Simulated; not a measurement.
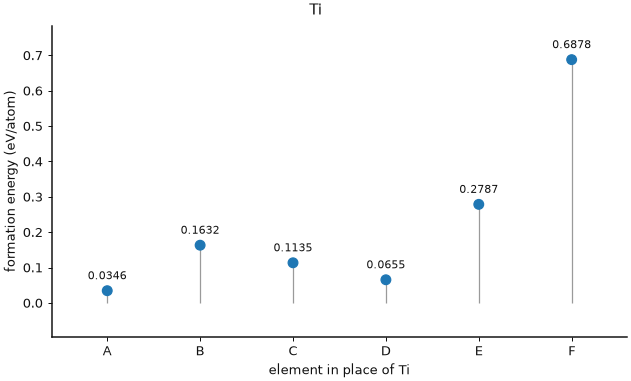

The figure shows the formation energies of the crystals made by putting other elements on the sites of Ti for Ti, space group Im-3m (No. 229). The labels are replaced by letters. In alphabetical order the cases are: Ge; Hf; Ir; Sc; Sn; Zr.

Cell as given: a = 2.780 Å, b = 2.780 Å, c = 2.780 Å, α = 109.47°, β = 109.47°, γ = 109.47°; 1 atom.

Calculation: elements put in turn on all sites of one element of the given relaxed cell, each crystal relaxed again keeping its symmetry; energy over elements is per atom, over the elements' standard states; plane waves with PAW datasets, Γ-centred k mesh; energies extrapolated to zero smearing. Level: PBEsol, no spin polarisation.

wave cutoff 420 eV.

Question: Which letter stands for which element in place of Ti?

Answer: A: Sn (0.0346 eV/atom); B: Hf (0.1632 eV/atom); C: Sc (0.1135 eV/atom); D: Zr (0.0655 eV/atom); E: Ge (0.2787 eV/atom); F: Ir (0.6878 eV/atom).

Time and hardware: 7 timed runs behind this (PBEsol cell relaxation) took 7.1 to 14 s of wall time each (median 9.9 s), on one thread of Arm Neoverse V1. The hosts were shared with other jobs. The program was a development build.
